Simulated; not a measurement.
Run report: AlP, single-point calculation

System: AlP (F-43m, 4 atoms in the cell).
Method: DFT, PBE, plane waves, PAW, no spin polarisation.

The structure derives from an entry of the Crystallography Open Database. Some settings of this run were made unusual or wrong on purpose.

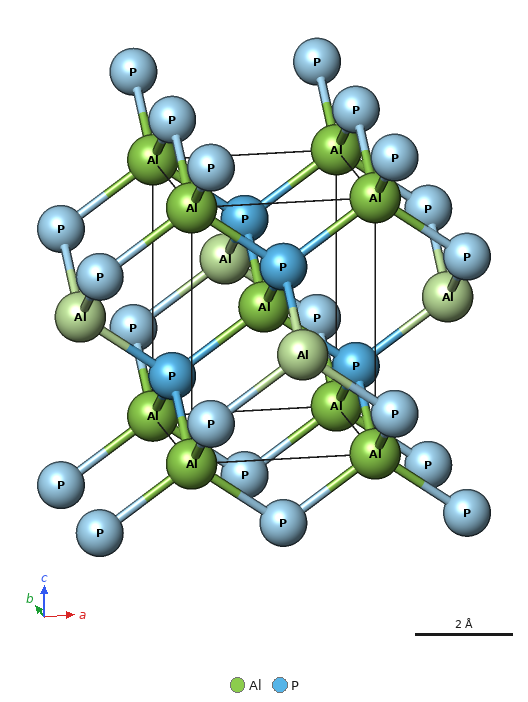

Figure 1. The structure (ball-and-stick view of the cell of the calculation, seen slightly off an axis; neighbours outside the cell are drawn fainter).

Input
```yaml
crystal:
  lattice:
    - [0.0, -2.7534005734, -2.7534005734]
    - [0.0, 2.7534005734, -2.7534005734]
    - [5.5068011467, 0.0, 0.0]
  atoms:
    - { symbol: Al, position: [0.5, 0.5, 0.5] }
    - { symbol: Al, position: [0.0, 0.0, 0.0] }
    - { symbol: P, position: [0.0, 0.5, 0.25] }
    - { symbol: P, position: [0.5, 0.0, 0.75] }
basis:
  ecutwfc: 420
kpoints:
  mp_grid: { grid: [6, 6, 4] }
hamiltonian:
  xc: pbe
scf:
  occupations: { method: gaussian, width: 0.05 }
  mixing: { algorithm: anderson, beta: 0.001, ndim: 1 }
  max_iter: 75
output:
  forces: true
  eigenvalues: true
  stress: true
```

Machine: 1 thread of Arm Neoverse V2, 112 GiB of memory available, shared host.

Launch command:
```bash
dft run input.yaml --threads 1 --pin off --max-ram 2560MiB --backend cpu --events-out ev --progress --plain --runs-dir out
```

Output
```
Engine: dft, aarch64-unknown-linux-gnu
Pseudopotentials: kind: paw
Pseudopotential: Al, paw, valence charge 3, recommended cutoff 420 eV (normal), Al.paw
Pseudopotential: P, paw, valence charge 5, recommended cutoff 420 eV (normal), P.paw
Functional definition: PBE
  parameter kappa = 0.804
  parameter beta = 0.06672455060314922
  exchange = pbe_x(kappa = kappa, mu = beta*pi^2/3)
  correlation = pbe_c(beta = beta)
Crystal: 4 atoms, lattice volume = 83.496 Å³
Basis set: ecut = 420 eV, 1659 PW (Γ), exchange–correlation on 54×54×80 points (8 copies of the dense FFT grid, shifted against one another)
Bands: 12, of which v1, the nominal top of the filled ones, is band 8 counted from 1 (7 counted from 0)
Symmetry: 16 space group operations
Space group: F-43m (ITA 216), of the structure as read, at distance tolerance 4.4e-5 Å
k-points: 30 of 144 (time reversal used)
Non-local potential: Al, projectors of the file, l = 0: 2, l = 1: 2, l = 2: 1
Non-local potential: P, projectors of the file, l = 0: 2, l = 1: 2, l = 2: 2
PAW form: soft (Blöchl's): semilocal exchange-correlation on the pseudo side does not see the compensation charge
PAW one-centre angular grid: Al, 110 points (default); XC on 64 Gauss nodes
PAW one-centre angular grid: P, 110 points (default); XC on 64 Gauss nodes
Initial density: superposition of atomic densities (neutral atoms: chi_scale 0, normalization atom), corrected by the library's trained network
Initial wavefunctions: pseudopotential atomic-orbital guess
Functional: x = pbe(κ = 0.804, μ = 0.2195149727645171), c = pbe(β = 0.06672455060314922)
SCF iter   1: F=—  HF=-2588.883391 eV  |F-HF|=—  |Δ(HF+E_count)|=         —  Δρ=1.34e-3  dr2=2.66e-3  ethr=1.77e-3  ⟨swp⟩=7.5  Hψ=2915  notcnv=0
preconditioner: auto → Resta (q_TF=auto, 2.072 Å⁻¹)  ε∞=4.7  [insulator: Δε(μ)=1.614 eV  Ē_g=8.402 eV  σ=0.050 eV  W_gap=1.00  n_scr=14 (ndim 1)  ℏωp=16.3 eV  f_vac=0.000  D(μ)=0.00/eV (n_scr^D=0)  ε∞_Penn≈4.7]
SCF iter   2: F=—  HF=-2588.883083 eV  |F-HF|=—  |Δ(HF+E_count)|=   3.08e-4  Δρ=1.32e-3  dr2=2.56e-3  ethr=1.66e-5  ⟨swp⟩=2.0  Hψ=795  notcnv=0
SCF iter   3: F=—  HF=-2588.883093 eV  |F-HF|=—  |Δ(HF+E_count)|=   1.02e-5  Δρ=1.32e-3  dr2=2.56e-3  ethr=1.60e-5  ⟨swp⟩=1.0  Hψ=360  notcnv=0
SCF iter   4: F=—  HF=-2588.883094 eV  |F-HF|=—  |Δ(HF+E_count)|=   1.02e-6  Δρ=1.31e-3  dr2=2.55e-3  ethr=1.60e-5  ⟨swp⟩=1.0  Hψ=360  notcnv=0
SCF iter   5: F=—  HF=-2588.883095 eV  |F-HF|=—  |Δ(HF+E_count)|=   1.36e-7  Δρ=1.31e-3  dr2=2.55e-3  ethr=1.60e-5  ⟨swp⟩=1.0  Hψ=360  notcnv=0
SCF iter   6: F=—  HF=-2588.883094 eV  |F-HF|=—  |Δ(HF+E_count)|=   9.85e-7  Δρ=1.31e-3  dr2=2.54e-3  ethr=1.59e-5  ⟨swp⟩=1.0  Hψ=361  notcnv=0
SCF iter   7: F=—  HF=-2588.883092 eV  |F-HF|=—  |Δ(HF+E_count)|=   1.31e-6  Δρ=1.31e-3  dr2=2.54e-3  ethr=1.59e-5  ⟨swp⟩=1.0  Hψ=361  notcnv=0
SCF iter   8: F=—  HF=-2588.883091 eV  |F-HF|=—  |Δ(HF+E_count)|=   8.55e-7  Δρ=1.31e-3  dr2=2.53e-3  ethr=1.59e-5  ⟨swp⟩=1.1  Hψ=362  notcnv=0
SCF iter   9: F=—  HF=-2588.883091 eV  |F-HF|=—  |Δ(HF+E_count)|=   8.02e-7  Δρ=1.31e-3  dr2=2.53e-3  ethr=1.58e-5  ⟨swp⟩=1.0  Hψ=363  notcnv=0
SCF iter  10: F=—  HF=-2588.883090 eV  |F-HF|=—  |Δ(HF+E_count)|=   1.02e-6  Δρ=1.31e-3  dr2=2.52e-3  ethr=1.58e-5  ⟨swp⟩=1.1  Hψ=362  notcnv=0
SCF iter  11: F=—  HF=-2588.883088 eV  |F-HF|=—  |Δ(HF+E_count)|=   1.42e-6  Δρ=1.30e-3  dr2=2.52e-3  ethr=1.58e-5  ⟨swp⟩=1.0  Hψ=360  notcnv=0
SCF iter  12: F=—  HF=-2588.883087 eV  |F-HF|=—  |Δ(HF+E_count)|=   1.03e-6  Δρ=1.30e-3  dr2=2.51e-3  ethr=1.57e-5  ⟨swp⟩=1.0  Hψ=360  notcnv=0
SCF iter  13: F=—  HF=-2588.883086 eV  |F-HF|=—  |Δ(HF+E_count)|=   1.34e-6  Δρ=1.30e-3  dr2=2.50e-3  ethr=1.57e-5  ⟨swp⟩=1.1  Hψ=363  notcnv=0
SCF iter  14: F=—  HF=-2588.883085 eV  |F-HF|=—  |Δ(HF+E_count)|=   9.38e-7  Δρ=1.30e-3  dr2=2.50e-3  ethr=1.56e-5  ⟨swp⟩=1.0  Hψ=360  notcnv=0
SCF iter  15: F=—  HF=-2588.883084 eV  |F-HF|=—  |Δ(HF+E_count)|=   8.51e-7  Δρ=1.30e-3  dr2=2.49e-3  ethr=1.56e-5  ⟨swp⟩=1.0  Hψ=360  notcnv=0
SCF iter  16: F=—  HF=-2588.883084 eV  |F-HF|=—  |Δ(HF+E_count)|=   2.25e-7  Δρ=1.30e-3  dr2=2.49e-3  ethr=1.56e-5  ⟨swp⟩=1.0  Hψ=361  notcnv=0
SCF iter  17: F=—  HF=-2588.883083 eV  |F-HF|=—  |Δ(HF+E_count)|=   1.12e-6  Δρ=1.30e-3  dr2=2.48e-3  ethr=1.55e-5  ⟨swp⟩=1.0  Hψ=361  notcnv=0
SCF iter  18: F=—  HF=-2588.883082 eV  |F-HF|=—  |Δ(HF+E_count)|=   9.07e-7  Δρ=1.29e-3  dr2=2.48e-3  ethr=1.55e-5  ⟨swp⟩=1.0  Hψ=360  notcnv=0
SCF iter  19: F=—  HF=-2588.883081 eV  |F-HF|=—  |Δ(HF+E_count)|=   6.59e-7  Δρ=1.29e-3  dr2=2.47e-3  ethr=1.55e-5  ⟨swp⟩=1.0  Hψ=360  notcnv=0
SCF iter  20: F=—  HF=-2588.883079 eV  |F-HF|=—  |Δ(HF+E_count)|=   1.78e-6  Δρ=1.29e-3  dr2=2.46e-3  ethr=1.54e-5  ⟨swp⟩=1.0  Hψ=360  notcnv=0
SCF iter  21: F=—  HF=-2588.883079 eV  |F-HF|=—  |Δ(HF+E_count)|=   5.78e-7  Δρ=1.29e-3  dr2=2.46e-3  ethr=1.54e-5  ⟨swp⟩=1.0  Hψ=361  notcnv=0
SCF iter  22: F=—  HF=-2588.883079 eV  |F-HF|=—  |Δ(HF+E_count)|=   6.79e-8  Δρ=1.29e-3  dr2=2.45e-3  ethr=1.54e-5  ⟨swp⟩=1.0  Hψ=360  notcnv=0
SCF iter  23: F=—  HF=-2588.883078 eV  |F-HF|=—  |Δ(HF+E_count)|=   8.38e-7  Δρ=1.29e-3  dr2=2.45e-3  ethr=1.53e-5  ⟨swp⟩=1.0  Hψ=360  notcnv=0
SCF iter  24: F=—  HF=-2588.883077 eV  |F-HF|=—  |Δ(HF+E_count)|=   4.51e-7  Δρ=1.29e-3  dr2=2.44e-3  ethr=1.53e-5  ⟨swp⟩=1.0  Hψ=360  notcnv=0
SCF iter  25: F=—  HF=-2588.883077 eV  |F-HF|=—  |Δ(HF+E_count)|=   5.35e-7  Δρ=1.28e-3  dr2=2.44e-3  ethr=1.53e-5  ⟨swp⟩=1.1  Hψ=362  notcnv=0
SCF iter  26: F=—  HF=-2588.883076 eV  |F-HF|=—  |Δ(HF+E_count)|=   8.18e-7  Δρ=1.28e-3  dr2=2.43e-3  ethr=1.52e-5  ⟨swp⟩=1.1  Hψ=362  notcnv=0
SCF iter  27: F=—  HF=-2588.883075 eV  |F-HF|=—  |Δ(HF+E_count)|=   1.05e-6  Δρ=1.28e-3  dr2=2.43e-3  ethr=1.52e-5  ⟨swp⟩=1.0  Hψ=360  notcnv=0
SCF iter  28: F=—  HF=-2588.883074 eV  |F-HF|=—  |Δ(HF+E_count)|=   5.93e-7  Δρ=1.28e-3  dr2=2.42e-3  ethr=1.52e-5  ⟨swp⟩=1.0  Hψ=361  notcnv=0
SCF iter  29: F=—  HF=-2588.883074 eV  |F-HF|=—  |Δ(HF+E_count)|=   8.59e-7  Δρ=1.28e-3  dr2=2.41e-3  ethr=1.51e-5  ⟨swp⟩=1.0  Hψ=360  notcnv=0
SCF iter  30: F=—  HF=-2588.883072 eV  |F-HF|=—  |Δ(HF+E_count)|=   1.14e-6  Δρ=1.28e-3  dr2=2.41e-3  ethr=1.51e-5  ⟨swp⟩=1.0  Hψ=361  notcnv=0
SCF iter  31: F=—  HF=-2588.883074 eV  |F-HF|=—  |Δ(HF+E_count)|=   1.79e-6  Δρ=1.28e-3  dr2=2.40e-3  ethr=6.25e-6  ⟨swp⟩=1.3  Hψ=1006  notcnv=0
Mixer restart at iter 31: flushing history
iteration 31: the SCF's residuals had fallen too slowly under its mixing. It goes on by minimising its free energy, and can end on another state than longer mixing would; under `scf.algorithm: density_mixing` no SCF does so, but by `scf.convergence.dm_fallback`
SCF iter  32: F=—  HF=-2588.883084 eV  |F-HF|=—  |Δ(HF+E_count)|=   9.68e-6  Δρ=7.52e-4  dr2=8.04e-4  ethr=6.25e-6  ⟨swp⟩=4.0  Hψ=3914  notcnv=0
SCF iter  33: F=—  HF=-2588.882794 eV  |F-HF|=—  |Δ(HF+E_count)|=   2.90e-4  Δρ=1.30e-4  dr2=2.69e-5  ethr=5.02e-6  ⟨swp⟩=3.6  Hψ=1956  notcnv=0
SCF iter  34: F=—  HF=-2588.882786 eV  |F-HF|=—  |Δ(HF+E_count)|=   8.26e-6  Δρ=8.56e-6  dr2=1.03e-7  ethr=1.68e-7  ⟨swp⟩=2.4  Hψ=1353  notcnv=0
SCF iter  35: F=-2588.882786 eV  HF=-2588.882786 eV  |F-HF|=2.34e-10  |Δ(HF+E_count)|=   2.21e-8  Δρ=7.14e-7  dr2=5.55e-10  ethr=6.25e-10  ⟨swp⟩=2.9  Hψ=1412  notcnv=0
SCF iter  36: F=-2588.882786 eV  HF=-2588.882786 eV  |F-HF|=2.34e-10  |Δ(HF+E_count)|=  4.55e-12  Δρ=7.15e-7  dr2=5.56e-10  ethr=3.47e-12  ⟨swp⟩=1.4  Hψ=1439  notcnv=0
SCF 1 converged in 36 iterations: F = -2588.882786 eV  dr2 = 5.56e-10
  greatest PAW one-centre occupation: 0.780 electrons in one spin orbital (limit 2), on the P atom at site 3 (counted from 0), in its partial waves of l = 0
```

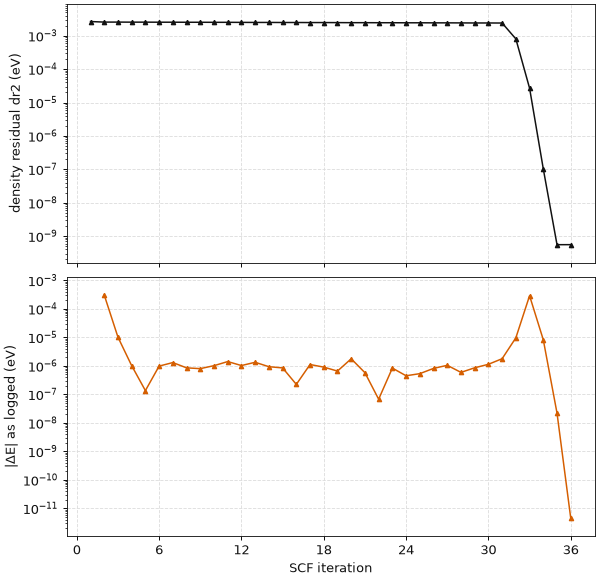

Figure 2. Convergence of the self-consistent field: density residual dr2 and size of the energy change against the SCF iteration. The residual lingers near 2.5 × 10⁻³ from about step 1 to 32 before it falls again.

```
SCF converged after 36 iterations
Free energy (F): -2588.882786 eV
Harris-Foulkes:  -2588.882786 eV  (|F-HF|=2.34e-10)
Internal energy: -2588.882786 eV  (E = F + TS)
E sigma→0 (E₀):  -2588.882786 eV
Fermi energy:    5.617434 eV
--- Per-component energies (eV) ---
  E_band       = 6.764659
  E_kinetic    = 186.274407
  E_local      = -168.212903  (includes V_loc(G=0)·N_el)
  E_nonlocal   = 88.866223
  E_hartree    = 50.926179
  E_xc         = -202.528762
  E_vxc        = -179.408495  (∫ρ·V_xc dr)
  E_paw        = -2073.676864  (= ΣΔE_a)
  E_vpaw       = -22.607136  (= ΣTr[D̂ρ^β])
  E_aug_tail   = 0.000002  (compensation charges beyond the density's cutoff)
  E_ewald      = -470.531067
  E_smearing   = -0.000000  (= −TS)
  E_closure    = 0.000000  (closes the sum)
  Σ components = -2588.882786   (vs F -2588.882786, Δ=0.00e0)
--- Forces (eV/Å), atoms counted from 1 ---
  atom   1  Al     0.00000000     0.00000000    -0.00000000
  atom   2  Al     0.00000000    -0.00000000    -0.00000000
  atom   3  P     -0.00000000    -0.00000000     0.00000000
  atom   4  P      0.00000000    -0.00000000     0.00000000
  max |Σ_I F_I| component: 1.39e-17 eV/Å
--- Stress (GPa, compression-positive) ---
       -0.010755       0.000000      -0.000000
        0.000000       0.081333      -0.000000
       -0.000000      -0.000000       0.081333
  P = ⅓ Tr σ = 0.0506 GPa (0.506 kbar)
--- Band table (eV; the first three rows and the last of 30) ---
  k-point 0: bands = ["-6.5528", "-4.3006", "-0.4162", "2.7554", "2.7554", "4.8020", "4.8023", "4.8023", "6.4327", "7.2787", "7.8917", "9.3286"]
  k-point 1: bands = ["-6.3295", "-4.8240", "0.3488", "2.9637", "2.9637", "3.6836", "4.3455", "4.3455", "6.7929", "7.6745", "8.7232", "9.0066"]
  k-point 2: bands = ["-5.6967", "-5.6967", "1.9291", "1.9291", "3.5511", "3.5511", "3.5511", "3.5511", "7.6669", "7.6669", "8.8533", "8.8533"]
  k-point 29: bands = ["-4.2552", "-4.2552", "-0.0475", "-0.0475", "1.7296", "1.7296", "2.0771", "2.0771", "9.1184", "9.1184", "10.6144", "10.6144"]
```

What the run reported

| quantity | value |
| --- | --- |
| outcome | converged |
| space group (tolerance 0.01 Å) | F-43m (216) |
| electrons treated | 16 |
| free energy | −2588.8828 eV |
| Fermi energy | 5.617 eV |
| gap on the k-point mesh | 1.63 eV |
| pressure | 0.05 GPa |
| largest force (length of the vector) | under 0.001 eV/Å |
| wall time | 14 s |
| peak memory | 0.34 GiB |

Notes

This input holds a deliberate fault: mixing far too weak (`scf.mixing`). It hardly changed the energy here: the run converged to that of the sound run within 1 meV per atom.
